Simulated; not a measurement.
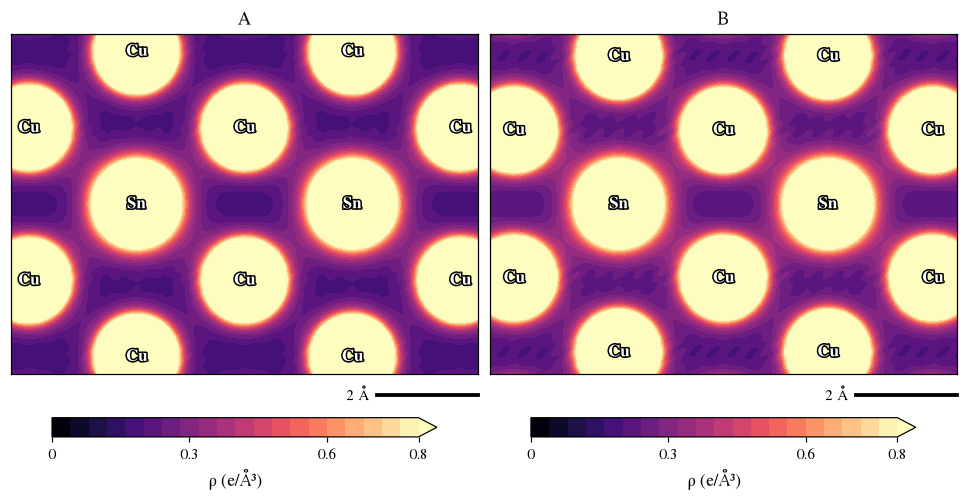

Cu3Sn. The valence pseudo-density of two cells that differ in size, on the (11̄0) plane of each (indices in the axes of the calculation cell), at one length scale and on one colour scale; one has 12.7 and the other 13.9 Å³ an atom.

Computed with DFT PBEsol, scalar-relativistic, plane waves, PAW.

> Which is the denser cell? Describe the effect of the change.

Panel B is the smaller cell, by 9 % in volume. From the larger cell to the smaller, Cu–Sn goes from 2.62 to 2.54 Å, and the density at its midpoint from 0.32 to 0.36 e/Å³; Cu–Cu goes from 2.62 to 2.54 Å, and the density at its midpoint from 0.24 to 0.28 e/Å³; the pressure goes from 0.0 to 15 GPa.

Time and hardware: of two timed runs behind this (PBEsol cell relaxation), the shorter took 37 s of wall time and the longer 74 s, on one thread of Intel Xeon Platinum 8488C (Sapphire Rapids). Shared hosts; development build.
